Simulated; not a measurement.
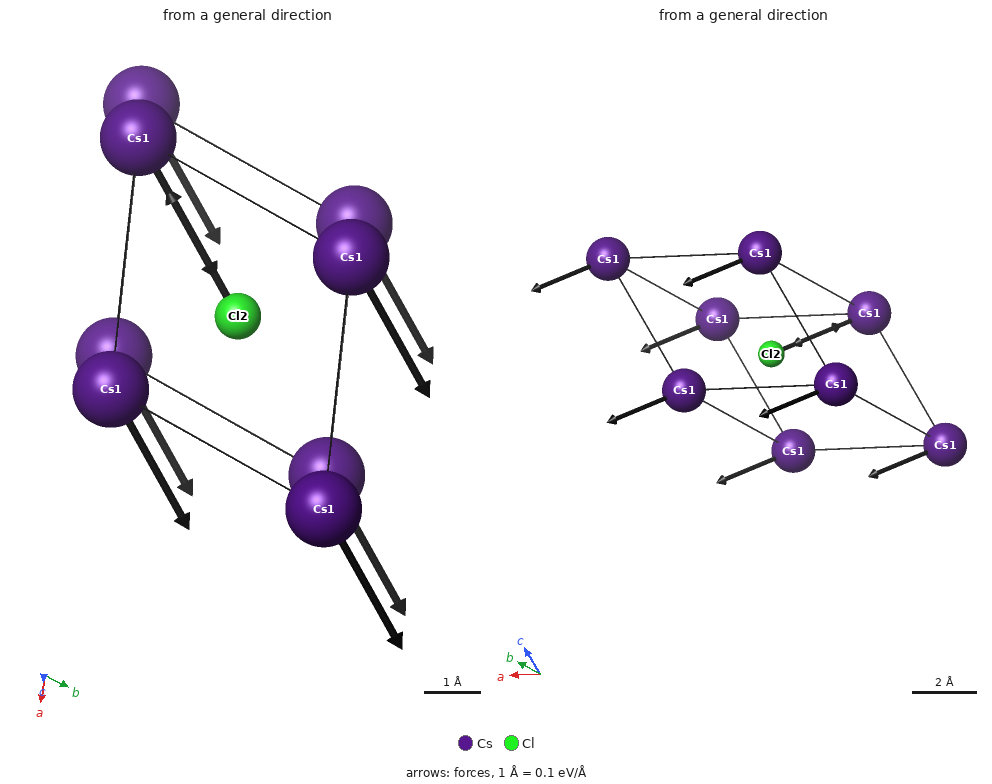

Drawn in the spheres-only manner and seen from two general directions. Thin lines show the simulation cell, with boundary atoms drawn in all their periodic places. The arrows are the computed forces on the atoms.

System: CsCl. The calculation used DFT r2SCAN, scalar-relativistic, plane waves, PAW, with an energy cutoff of 500 eV, a 6×6×6 mesh of k-points, Gaussian smearing of 0.05 eV, no spin polarisation.

Question: Would an optimiser stop at this geometry?

Answer: No. The atoms still feel forces of up to about 0.23 eV/Å, far above a usual threshold of 0.01 to 0.03 eV/Å.

Question: Which atom is furthest from force balance?

Answer: Cs1 and Cl2, about 0.23 eV/Å.

It goes back to a structure as deposited in the Crystallography Open Database. The cell was then strained or its atoms displaced on purpose. It went into a calculation with the program.

Timing: the r2SCAN single point behind this (2 atoms in its input) took 9.2 s of wall time on one thread (processor not recorded). The program was a development build.
